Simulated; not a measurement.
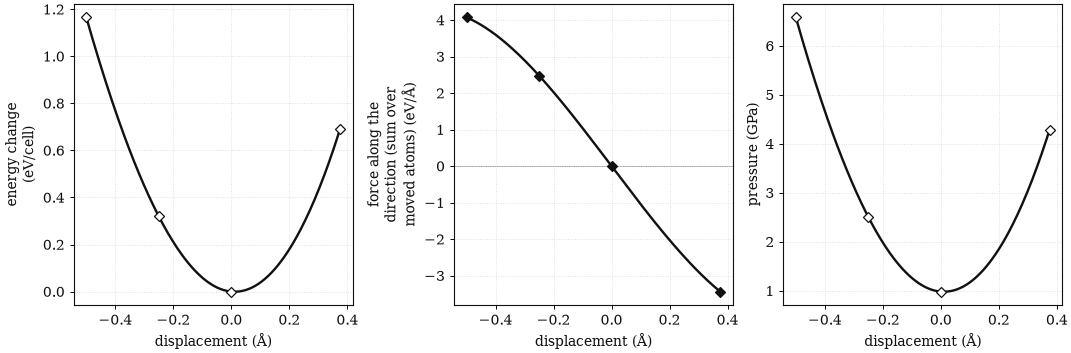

The plot gives the computed energy change, force along the direction (sum over moved atoms) and pressure against displacement for ZrH, space group P4_2/mmc (No. 131).

Structure:
```xyz
4
Lattice="3.2428 0.0000 0.0000 0.0000 3.2428 0.0000 0.0000 0.0000 4.9480" Properties=species:S:1:pos:R:3 pbc="T T T"
Zr    0.0000    1.6214    0.0000
Zr    1.6214    0.0000    2.4740
H     0.0000    0.0000    3.7110
H     0.0000    0.0000    1.2370
```

Computed with an electronic-structure code: all atoms of one element of a crystal moved along a line, all else fixed, by plane-wave density functional theory with PAW datasets, free energies less that of the undisturbed cell, pressure positive in compression; scalar-relativistic. Level: r2SCAN, no spin polarisation.

- wave cutoff: 500 eV
- k mesh: 14×14×10
- occupations: Gaussian
- smearing width: 0.15 eV
- k shift: (0, 0, 0) (mesh steps)
- start: as given
- moved element: H
- direction: (0.7071, 0.7071, 0) (Cartesian unit vector)

### Is the starting structure at a minimum along this coordinate?

Yes: the energy rises on both sides of the starting structure, which is therefore a minimum along this path.

### How does the force along the direction (sum over moved atoms) vary with displacement?

It falls from 4.07 eV/Å at displacement −0.500 Å to −3.44 eV/Å at 0.375 Å, and changes sign near 0.00 Å.

### What does the pressure do across the range?

It goes from 6.581 GPa at displacement −0.500 Å to 4.291 GPa at 0.375 Å, not monotonically, with a low of 0.981 GPa at 0.000 Å.

Caveats: reference crystal is not relaxed.

Cost: 4 of the runs behind this (r2SCAN single point; inputs of 4 atoms) took 24 to 65 s of wall time each, on one thread of Arm Neoverse V2. Launch command: `dft run input.yaml --threads 1 --pin off --max-ram 2560MiB --backend cpu --events-out ev --progress --plain --runs-dir out`. The hosts were shared, and the program was a development build.
